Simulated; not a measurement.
Read the following structure.

```
Mo
1.0
     2.94067    0.00000    0.00000
    -1.47034    2.54670    0.00000
     0.00000    0.00000    2.55518
Mo
1
Cartesian
  0.0000 0.0000 0.0000
```

Give a crystallographic description of this input.

The element is molybdenum. Space group: P6/mmm (No. 191). Lattice: primitive hexagonal. The structure is of the kind named simple hexagonal. The cell holds one atom. Each Mo has two Mo in a linear arrangement at 2.56 Å. Some metal-metal contacts may not be counted. The bonds build Mo chains along [001].

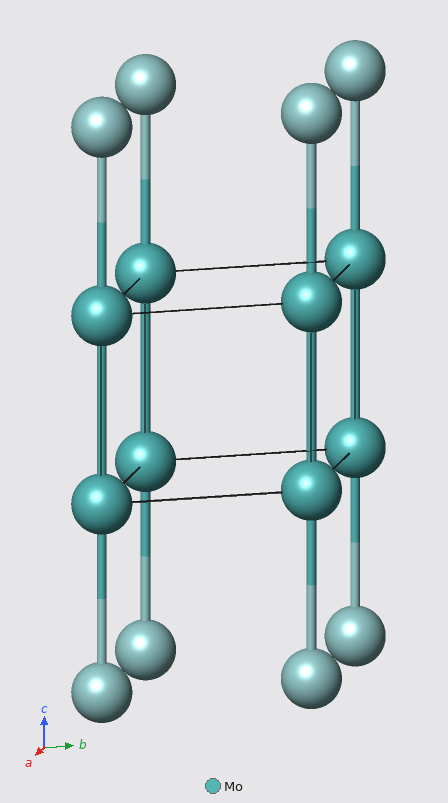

The figure gives a ball-and-stick picture of the atoms, viewed slightly off an axis. One conventional unit cell is framed, with atoms on its boundary repeated. Atoms just outside the outline that bond to atoms inside are added, in fainter colours.

The cell started as a structure listed in the Materials Project. The cell was then strained or its atoms displaced on purpose. It was run through an electronic-structure code as a DFT input.

At this level of theory the cell isn't at rest (stretched, at -23 GPa), so its distances can differ from those at equilibrium, the more so the softer the solid.

The r2SCAN single point behind this took 14 s (wall time) on one thread of AMD EPYC 7R43 (Zen 3), with a peak memory of 0.48 GiB. Command: `dft run input.yaml --threads 1 --pin off --max-ram 2560MiB --backend cpu --events-out ev --progress --plain --runs-dir out`. The host was shared, so the time is rough. The program was a development build.
